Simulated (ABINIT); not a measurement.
## Optical-spectrum calculation, with input and output: Ge (part 2 of 2)

Ge (Imma, 2 atoms in the cell); Kohn-Sham DFT of a periodic cell, PBEsol, PseudoDojo NC SR PBEsol v0.4.1 standard, no spin polarisation (ABINIT 10.8.3); cutoff 952.4 eV, 12×12×12 k-mesh, fermi-dirac of 0.05 eV. The structure derives from a Materials Project entry.

Geometry of the input (Å; fractional positions):
```
-2.4959  2.6509  1.4369
2.4959  -2.6509  1.4369
2.4959  2.6509  -1.4369
Ge 0.3141  0.0641  0.2500
Ge 0.6859  0.9359  0.7500
```

Log, continued
```
--- !ResultsGS
iteration_state: {dtset: 1, }
comment   : Summary of ground state results
lattice_vectors:
- [ -4.7165637,   5.0094051,   2.7154363, ]
- [  4.7165637,  -5.0094051,   2.7154363, ]
- [  4.7165637,   5.0094051,  -2.7154363, ]
lattice_lengths: [   7.39687,    7.39687,    7.39687, ]
lattice_angles: [100.767,  94.744, 136.925, ] # degrees, (23, 13, 12)
lattice_volume:   2.5663238E+02
convergence: {deltae: -5.684E-14, res2:  3.347E-13, residm:  1.944E-04, diffor: null, }
etotal    :  -1.78389645E+02
entropy   :   0.00000000E+00
fermie    :   1.93798869E-01
cartesian_stress_tensor: # hartree/bohr^3
- [  1.38250199E-04,   0.00000000E+00,   0.00000000E+00, ]
- [  0.00000000E+00,   1.54045316E-04,   0.00000000E+00, ]
- [  0.00000000E+00,   0.00000000E+00,   1.92567451E-04, ]
pressure_GPa:  -4.7551E+00
xred      :
- [  3.1406E-01,   6.4057E-02,   2.5000E-01, Ge]
- [  6.8594E-01,   9.3594E-01,   7.5000E-01, Ge]
cartesian_forces: # hartree/bohr
- [  5.40594893E-22,  -8.43432347E-21,   1.19790629E-03, ]
- [ -5.40594893E-22,   8.43432347E-21,  -1.19790629E-03, ]
force_length_stats: {min:   1.19790629E-03, max:   1.19790629E-03, mean:   1.19790629E-03, }
...

 Integrated electronic density in atomic spheres:
 ------------------------------------------------
 Atom  Sphere_radius  Integrated_density
    1        2.00000         11.47970095
    2        2.00000         11.47970095
================================================================================

 ----iterations are completed or convergence reached----

 Mean square residual over all n,k,spin=   12.717E-08; max=  19.444E-05
 reduced coordinates (array xred) for    2 atoms
       0.314057000000      0.064057000000      0.250000000000
       0.685943000000      0.935943000000      0.750000000000
 rms dE/dt=  3.2528E-03; max dE/dt=  3.2528E-03; dE/dt below (all hartree)
    1      -0.003252838199     -0.003252838199      0.003252838199
    2       0.003252838199      0.003252838199     -0.003252838199

 cartesian coordinates (angstrom) at end:
    1      0.00000000000000     1.32543149992797     0.18409302795674
    2      2.49589799988360     1.32543149992797     1.25285397203340

 cartesian forces (hartree/bohr) at end:
    1      0.00000000000000    -0.00000000000000     0.00119790628647
    2     -0.00000000000000     0.00000000000000    -0.00119790628647
 frms,max,avg= 6.9161152E-04 1.1979063E-03   0.000E+00  0.000E+00  0.000E+00 h/b

 cartesian forces (eV/Angstrom) at end:
    1      0.00000000000000    -0.00000000000000     0.06159881793482
    2     -0.00000000000000     0.00000000000000    -0.06159881793482
 frms,max,avg= 3.5564094E-02 6.1598818E-02   0.000E+00  0.000E+00  0.000E+00 e/A
 length scales=  7.396871372590  7.396871372590  7.396871372590 bohr
              =  3.914255759700  3.914255759700  3.914255759700 angstroms
 Fermi (or HOMO) energy (hartree) =   0.19380   Average Vxc (hartree)=  -0.42197
 Eigenvalues (hartree) for nkpt= 280  k points:
 kpt#   1, nband= 18, wtk=  0.00058, kpt=  0.0000  0.0000  0.0000 (reduced coord)
  -0.71591   -0.71297   -0.71294   -0.71286   -0.71155   -0.71036   -0.70804   -0.70800
  -0.70704   -0.70445   -0.28782    0.05323    0.10776    0.12409    0.31953    0.44929
   0.45737    0.48381
      occupation numbers for kpt#   1
   2.00000    2.00000    2.00000    2.00000    2.00000    2.00000    2.00000    2.00000
   2.00000    2.00000    2.00000    2.00000    2.00000    2.00000    0.00000    0.00000
   0.00000    0.00000
 prteigrs : prtvol=0 or 1, do not print more k-points.

--- !EnergyTerms
iteration_state     : {dtset: 1, }
comment             : Components of total free energy in Hartree
kinetic             :  1.34025594900229E+02
hartree             :  4.55743315142623E+01
xc                  : -4.31744236000386E+01
Ewald energy        : -1.11105025063216E+02
psp_core            :  6.73562987030292E+00
local_psp           : -1.16009696079075E+02
non_local_psp       : -9.44358170765619E+01
internal            : -1.78389405534097E+02
'-kT*entropy'       : -2.39159480304291E-04
total_energy        : -1.78389644693577E+02
total_energy_eV     : -4.85422952404023E+03
band_energy         : -1.42279043357877E+01
...

 Cartesian components of stress tensor (hartree/bohr^3)
  sigma(1 1)=  1.38250199E-04  sigma(3 2)=  0.00000000E+00
  sigma(2 2)=  1.54045316E-04  sigma(3 1)=  0.00000000E+00
  sigma(3 3)=  1.92567451E-04  sigma(2 1)=  0.00000000E+00

-Cartesian components of stress tensor (GPa)         [Pressure= -4.7551E+00 GPa]
- sigma(1 1)=  4.06746130E+00  sigma(3 2)=  0.00000000E+00
- sigma(2 2)=  4.53216967E+00  sigma(3 1)=  0.00000000E+00
- sigma(3 3)=  5.66553001E+00  sigma(2 1)=  0.00000000E+00

================================================================================
== DATASET  2 ==================================================================

--- !DatasetInfo
iteration_state: {dtset: 2, }
dimensions: {natom: 2, nkpt: 280, mband: 26, nsppol: 1, nspinor: 1, nspden: 1, mpw: 2578, }
cutoff_energies: {ecut:  35.0, pawecutdg:  -1.0, }
electrons: {nelect:   2.80000000E+01, charge:   0.00000000E+00, occopt:   3.00000000E+00, tsmear:   1.83747000E-03, }
meta: {optdriver: 0, ionmov: 0, optcell: 0, iscf: -3, paral_kgb: 0, }
...

 mkfilename : getden/=0, take file _DEN from output of DATASET   1.

 Real(R)+Recip(G) space primitive vectors, cartesian coordinates (Bohr,Bohr^-1):
 R(1)= -4.7165637  5.0094051  2.7154363  G(1)=  0.0000000  0.0998123  0.1841325
 R(2)=  4.7165637 -5.0094051  2.7154363  G(2)=  0.1060094  0.0000000  0.1841325
 R(3)=  4.7165637  5.0094051 -2.7154363  G(3)=  0.1060094  0.0998123  0.0000000
 Unit cell volume ucvol=  2.5663238E+02 bohr^3
 Angles (23,13,12)=  1.00767417E+02  9.47444139E+01  1.36925499E+02 degrees

 getcut: wavevector=  0.0000  0.0000  0.0000  ngfft=  40  40  40
         ecut(hartree)=     35.000   => boxcut(ratio)=   2.03196
--------------------------------------------------------------------------------

================================================================================

--- !BeginCycle
iteration_state: {dtset: 2, }
solver: {iscf: -3, nstep: 120, nline: 4, wfoptalg: 0, }
tolerances: {tolwfr: 1.00E-12, }
...

     iter   Etot(hartree)      deltaE(h)  residm     vres2
 Non-SCF case, kpt    1 (  0.00000  0.00000  0.00000), residuals and eigenvalues=
  2.95E-13  2.31E-13  6.55E-13  1.59E-13  3.13E-13  2.92E-13  4.63E-13  8.12E-13
  3.54E-13  3.84E-13  4.45E-13  6.98E-13  7.31E-13  5.88E-13  8.89E-13  1.36E-13
  1.25E-13  6.56E-14  2.55E-13  7.23E-13  3.26E-13  6.26E-13  6.12E-13  4.62E-13
  8.78E-13  1.94E-10
 -7.1591E-01 -7.1297E-01 -7.1294E-01 -7.1286E-01 -7.1155E-01 -7.1036E-01
 -7.0804E-01 -7.0800E-01 -7.0704E-01 -7.0445E-01 -2.8782E-01  5.3229E-02
  1.0776E-01  1.2409E-01  3.1953E-01  4.4929E-01  4.5737E-01  4.8370E-01
  4.9601E-01  5.8586E-01  6.5679E-01  6.9166E-01  7.0353E-01  7.0463E-01
  7.0703E-01  7.2893E-01
 prteigrs : prtvol=0 or 1, do not print more k-points.

--- !ResultsGS
iteration_state: {dtset: 2, }
comment   : Summary of ground state results
lattice_vectors:
- [ -4.7165637,   5.0094051,   2.7154363, ]
- [  4.7165637,  -5.0094051,   2.7154363, ]
- [  4.7165637,   5.0094051,  -2.7154363, ]
lattice_lengths: [   7.39687,    7.39687,    7.39687, ]
lattice_angles: [100.767,  94.744, 136.925, ] # degrees, (23, 13, 12)
lattice_volume:   2.5663238E+02
convergence: {deltae:  0.000E+00, res2:  0.000E+00, residm:  9.995E-13, diffor:  0.000E+00, }
etotal    :  -1.78389645E+02
entropy   :   0.00000000E+00
fermie    :   1.93798862E-01
cartesian_stress_tensor: null
pressure_GPa: null
xred      :
- [  3.1406E-01,   6.4057E-02,   2.5000E-01, Ge]
- [  6.8594E-01,   9.3594E-01,   7.5000E-01, Ge]
cartesian_forces: null
force_length_stats: {min: null, max: null, mean: null, }
...

 Integrated electronic density in atomic spheres:
 ------------------------------------------------
 Atom  Sphere_radius  Integrated_density
    1        2.00000         11.47970096
    2        2.00000         11.47970096
================================================================================

 ----iterations are completed or convergence reached----

 Mean square residual over all n,k,spin=   47.584E-14; max=  99.949E-14
 reduced coordinates (array xred) for    2 atoms
       0.314057000000      0.064057000000      0.250000000000
       0.685943000000      0.935943000000      0.750000000000

 cartesian coordinates (angstrom) at end:
    1      0.00000000000000     1.32543149992797     0.18409302795674
    2      2.49589799988360     1.32543149992797     1.25285397203340
 length scales=  7.396871372590  7.396871372590  7.396871372590 bohr
              =  3.914255759700  3.914255759700  3.914255759700 angstroms
 Eigenvalues (hartree) for nkpt= 280  k points:
 kpt#   1, nband= 26, wtk=  0.00058, kpt=  0.0000  0.0000  0.0000 (reduced coord)
  -0.71591   -0.71297   -0.71294   -0.71286   -0.71155   -0.71036   -0.70804   -0.70800
  -0.70704   -0.70445   -0.28782    0.05323    0.10776    0.12409    0.31953    0.44929
   0.45737    0.48370    0.49601    0.58586    0.65679    0.69166    0.70353    0.70463
   0.70703    0.72893
      occupation numbers for kpt#   1
   2.00000    2.00000    2.00000    2.00000    2.00000    2.00000    2.00000    2.00000
   2.00000    2.00000    2.00000    2.00000    2.00000    2.00000    0.00000    0.00000
   0.00000    0.00000    0.00000    0.00000    0.00000    0.00000    0.00000    0.00000
   0.00000    0.00000
 prteigrs : prtvol=0 or 1, do not print more k-points.

--- !EnergyTerms
iteration_state     : {dtset: 2, }
comment             : Components of total free energy in Hartree
kinetic             :  1.34025594273535E+02
hartree             :  4.55743315142624E+01
xc                  : -4.31744236000386E+01
Ewald energy        : -1.11105025063216E+02
psp_core            :  6.73562987030292E+00
local_psp           : -1.16009696079075E+02
non_local_psp       : -9.44358165308488E+01
internal            : -1.78389405615077E+02
'-kT*entropy'       : -2.39159475452137E-04
total_energy        : -1.78389644774553E+02
...

--- !EnergyTermsDC
iteration_state     : {dtset: 2, }
comment             : '"Double-counting" decomposition of free energy'
band_energy         : -1.42279044480540E+01
Ewald energy        : -1.11105025063216E+02
psp_core            :  6.73562987030292E+00
xc_dc               : -5.97921058931320E+01
internal            : -1.78389405534099E+02
'-kT*entropy'       : -2.39159475452137E-04
total_energy_dc     : -1.78389644693574E+02
...

================================================================================
== DATASET  3 ==================================================================

--- !DatasetInfo
iteration_state: {dtset: 3, }
dimensions: {natom: 2, nkpt: 280, mband: 22, nsppol: 1, nspinor: 1, nspden: 1, mpw: 2578, }
cutoff_energies: {ecut:  35.0, pawecutdg:  -1.0, }
electrons: {nelect:   2.80000000E+01, charge:   0.00000000E+00, occopt:   3.00000000E+00, tsmear:   1.83747000E-03, }
meta: {optdriver: 8, wfk_task: 7, }
...

 mkfilename : getwfk/=0, take file _WFK from output of DATASET   2.

--------------------------------------------------------------------------------

 Computation of velocity matrix elements (DDK)

 Parameters extracted from the Abinit header:
    ecut:     35.0
    nkpt:    1728
    mband:   26
    nsppol:  1
    nspinor: 1
    useylm:  0
    inclvkb: 2
    bmin: 1, bmax: 26
    Computing diagonal and off-diagonal matrix elements
    Between band index bmin: 1, bmax: 26

== END DATASET(S) ==============================================================
================================================================================

 -outvars: echo values of variables after computation  --------
            acell      7.3968713726E+00  7.3968713726E+00  7.3968713726E+00 Bohr
           etotal1    -1.7838964469E+02
           etotal2    -1.7838964469E+02
           etotal3     0.0000000000E+00
            fcart1     5.4059489298E-22 -8.4343234668E-21  1.1979062865E-03
                      -5.4059489298E-22  8.4343234668E-21 -1.1979062865E-03
            fcart3     0.0000000000E+00  0.0000000000E+00  0.0000000000E+00
                       0.0000000000E+00  0.0000000000E+00  0.0000000000E+00
            rprim     -6.3764305480E-01  6.7723295630E-01  3.6710605750E-01
                       6.3764305480E-01 -6.7723295630E-01  3.6710605750E-01
                       6.3764305480E-01  6.7723295630E-01 -3.6710605750E-01
           strten1     1.3825019945E-04  1.5404531604E-04  1.9256745105E-04
                       0.0000000000E+00  0.0000000000E+00  0.0000000000E+00
           strten3     0.0000000000E+00  0.0000000000E+00  0.0000000000E+00
                       0.0000000000E+00  0.0000000000E+00  0.0000000000E+00
           xangst      9.6451717972E-17  1.3254314999E+00  1.8409302796E-01
                       2.4958979999E+00  1.3254314999E+00  1.2528539720E+00
             xred      3.1405700000E-01  6.4057000000E-02  2.5000000000E-01
                       6.8594300000E-01  9.3594300000E-01  7.5000000000E-01
 Calculation completed.
```

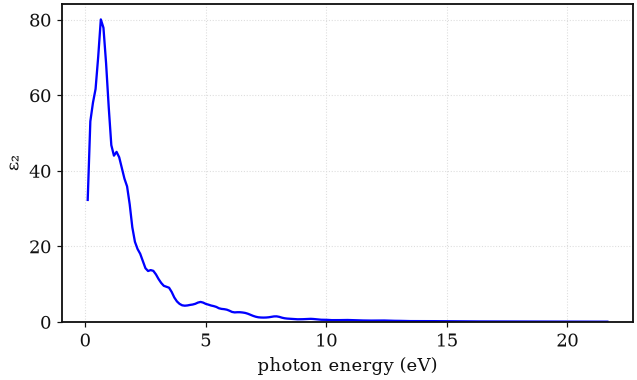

**Figure 1.** Imaginary part of the dielectric function (first component that the program prints). The highest peak, 80.1, lies at 0.65 eV.

Key numbers

- outcome: converged
- space group (tolerance 0.01 Å): Imma (74)
- electrons treated: 28
- free energy: −4854.2295 eV
- Fermi energy: 5.274 eV
- gap on the k-point mesh: none (metallic)
- pressure: −4.76 GPa
- largest force (length of the vector): 0.062 eV/Å

Remarks

Further notes kept with the run: Slow version without MPI-IO support. Processors send data to master. Points of doubt noted for this run: no intraband term.

Hardware: 4 MPI ranks of AMD EPYC 9R45 (Zen 5). The host was shared with other jobs.
